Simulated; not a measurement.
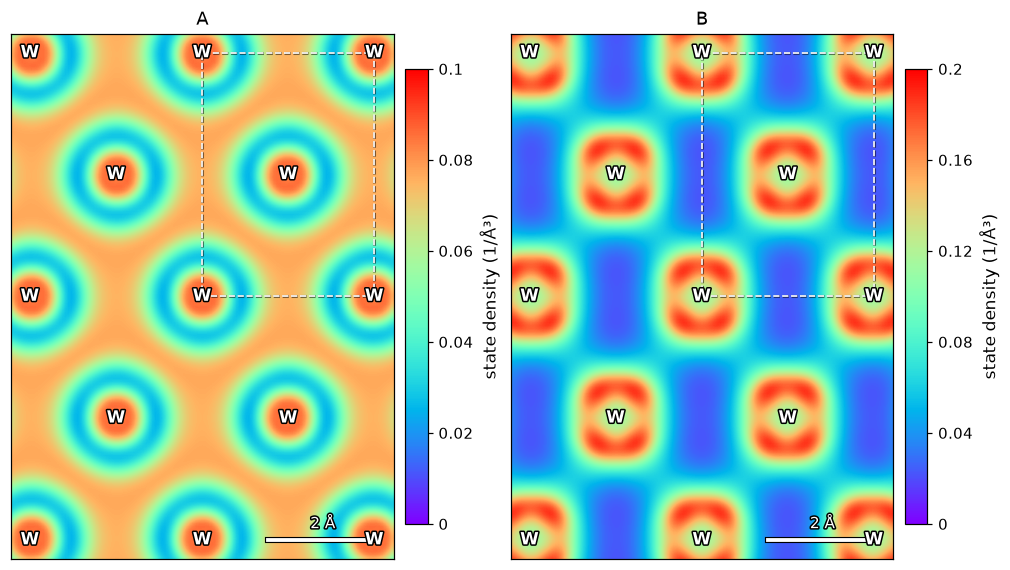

W: densities of the states in two energy windows, on the (011̄) plane of the conventional cell.

Space group Im-3m; the calculation finds a residual pressure of about 5 GPa at this fixed cell. Spin-orbit coupling, left out here, splits and shifts the levels of such heavy elements, by tenths of an eV up to several eV.

Method: DFT PBE, scalar-relativistic, plane waves, PAW.

The plotted fields are those of the smooth pseudo-waves, so they aren't physical inside the PAW spheres.

```cif
data_structure
_symmetry_space_group_name_H-M 'P 1'
_symmetry_Int_Tables_number 1
_cell_length_a 3.1647
_cell_length_b 3.1647
_cell_length_c 3.1647
_cell_angle_alpha 90.000
_cell_angle_beta 90.000
_cell_angle_gamma 90.000
_cell_volume 31.70
loop_
_atom_site_label
_atom_site_type_symbol
_atom_site_fract_x
_atom_site_fract_y
_atom_site_fract_z
_atom_site_occupancy
W1 W 0.00000 0.00000 0.00000 1
W2 W 0.50000 0.50000 0.50000 1
```

Q: Match the panels to the energy ranges (zero at the Fermi level): −9.7 to −6.5 eV and 0.0 to +1.2 eV.

A: Panel A: −9.7 to −6.5 eV, the lower third of the occupied valence band, mainly W 6s (80 %) and W 5d (15 %).
Panel B: 0.0 to +1.2 eV, the empty states just over the Fermi level, mainly W 5d (over 95 %).
The characters are Löwdin shares on a minimal set of atomic orbitals.

Run times: of two timed runs behind this, the shorter took 0.49 s of wall time and the longer 4.3 s, on 2 threads of AMD EPYC 9R45 (Zen 5). Launch command: `dft run input.yaml --threads 2 --pin off --max-ram 4096MiB --backend cpu --events-out ev --progress --plain --runs-dir out`. The hosts were shared, so the times are rough. The program was a development build.
